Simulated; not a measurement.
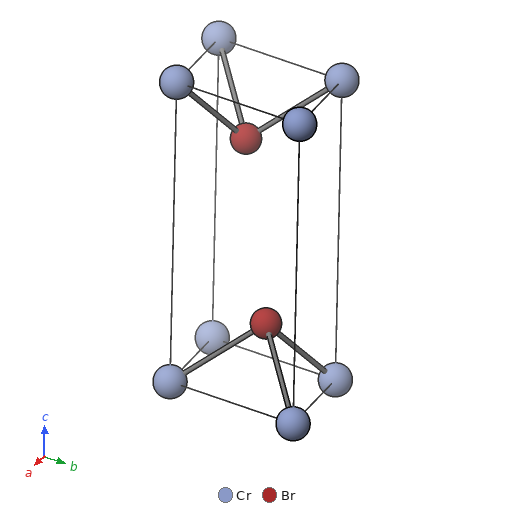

System: CrBr₂, space group C2/m (No. 12). The picture shows the cell.

Structure:
```
CELL_PARAMETERS angstrom
3.74467 -1.83106 0.00000
3.74467 1.83106 0.00000
-0.72685 0.00000 6.46595
ATOMIC_POSITIONS crystal
Cr 0.00000 0.00000 0.00000
Br 0.64577 0.64577 0.23323
Br 0.35423 0.35423 0.76677
```

One of the inputs:
```
crystal:
  lattice:
    - [3.744669, -1.831055, 0.0]
    - [3.744669, 1.831055, 0.0]
    - [-0.726847, 0.0, 6.465946]
  atoms:
    - { symbol: Cr, position: [0.0, 0.0, 0.0], spin: 3.0 }
    - { symbol: Br, position: [0.645774, 0.645774, 0.233228] }
    - { symbol: Br, position: [0.354226, 0.354226, 0.766772] }
basis:
  ecutwfc: 500
kpoints:
  mp_grid: { grid: [8, 8, 4] }
hamiltonian:
  xc: r2scan
scf:
  occupations: { method: gaussian, width: 0.02 }
output:
  forces: true
  stress: true
  eigenvalues: true
  populations: true
magnetization:
  spin_polarized: true
```

Command:
```bash
dft run input.yaml --threads 1 --pin off --max-ram 2560MiB --backend cpu --events-out ev --progress --plain --runs-dir out
```

Method: several magnetic starts of one crystal ranked at fixed atoms, signs over the magnetic atoms (u up, d down), a propagation vector with a half doubling the cell with reversed moments; plane-wave DFT of a periodic cell. Level: r2SCAN.

- cell charge: 0 e
- exact exchange fraction: 0
- potentials: PAW default
- wave cutoff: 500 eV
- k mesh: 8x8x4
- k shift: none
- occupation rule: Gaussian
- occupation width: 0.02 eV

The k mesh is that of the cell as given; doubled cells use half as many points along the doubled vectors; key: 1 = non-magnetic; 2 = ferromagnetic; 3 = antiferromagnetic doubled q=(0 1/2 0).

Predict the energy above the lowest of each magnetic start.

Among these starts the lowest is no. 3; the next, no. 2, is 3 meV/atom higher. In rising order: no. 3 (0), no. 2 (3), no. 1 (1102), in meV/atom. The largest site moment, in μB, is 0.000 for no. 1, 3.570 for no. 2 and 3.551 for no. 3. The final order is non-magnetic for no. 1, ferromagnetic for no. 2 and antiferromagnetic for no. 3.

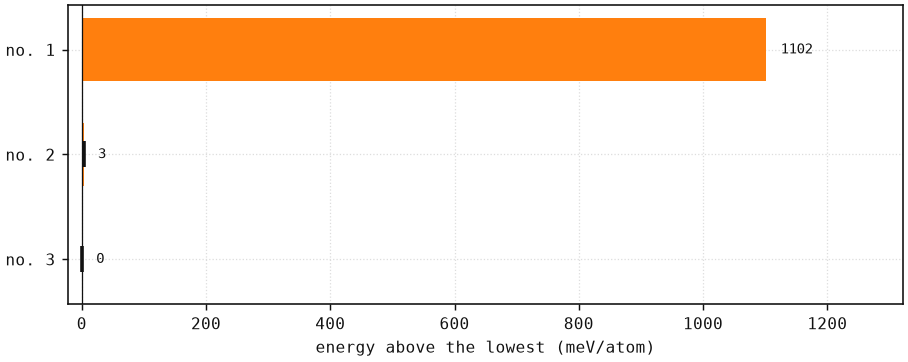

Caveats: not tested for a lower state; the state may not be the lowest.

Cost: 3 timed runs behind this (r2SCAN single point; inputs of 3 to 6 atoms) needed 27 s to 2.4 min of wall time each, on one thread of Arm Neoverse V1. The hosts were shared, so the times are rough. The program was a development build.
